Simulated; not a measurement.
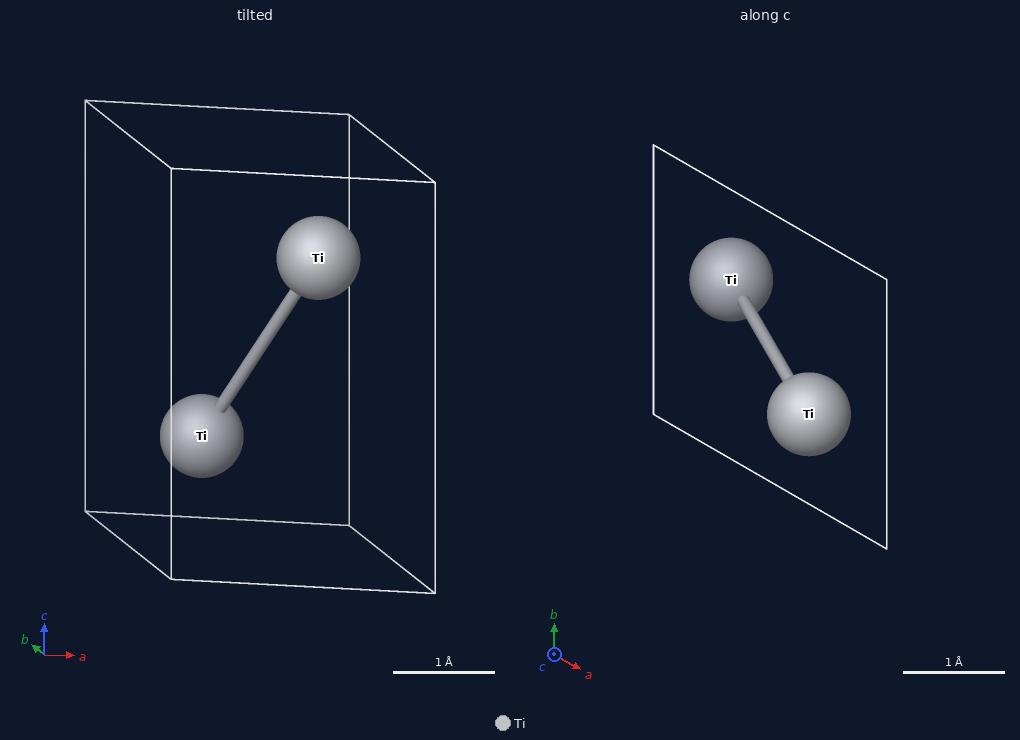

Ball-and-stick drawing of the structure, looking slightly off an axis and along the c axis. The lines enclose the conventional unit cell; boundary atoms appear with their images.

Ti, space group P6_3/mmc (No. 194), a = 2.67 Å, b = 2.67 Å, c = 4.22 Å, α = 90.00°, β = 90.00°, γ = 120.00°.

The calculation used DFT PBEsol, scalar-relativistic, plane waves, PAW, with E_cut = 420 eV, k-points on a 24×24×14 grid, Gaussian smearing of 0.15 eV, no spin polarisation.

> How large a gap does the method give, if there is one?

No gap: in this calculation bands cross the Fermi level.

> Would the cell expand or shrink if it could?

The computed pressure is 45.4 GPa (compressed: it would expand). The stress isn't hydrostatic: its largest component is 47.0 GPa in size.

The model was built from a structure as deposited in the Crystallography Open Database. The cell was then strained or its atoms displaced on purpose. It was run through an electronic-structure code as a DFT input.

At this level of theory the run's own cell isn't at rest (compressed, at 45 GPa), so its distances can differ from those at equilibrium, the more so the softer the solid.

The PBEsol single point behind this (2 atoms in its input) needed 2.9 s on 2 threads of AMD EPYC 9R45 (Zen 5), with a peak memory of 0.51 GiB. The command was `dft run input.yaml --threads 2 --pin off --max-ram 5120MiB --backend cpu --events-out ev --progress --plain --runs-dir out`. The host was shared, so the time is rough. The program was a development build.
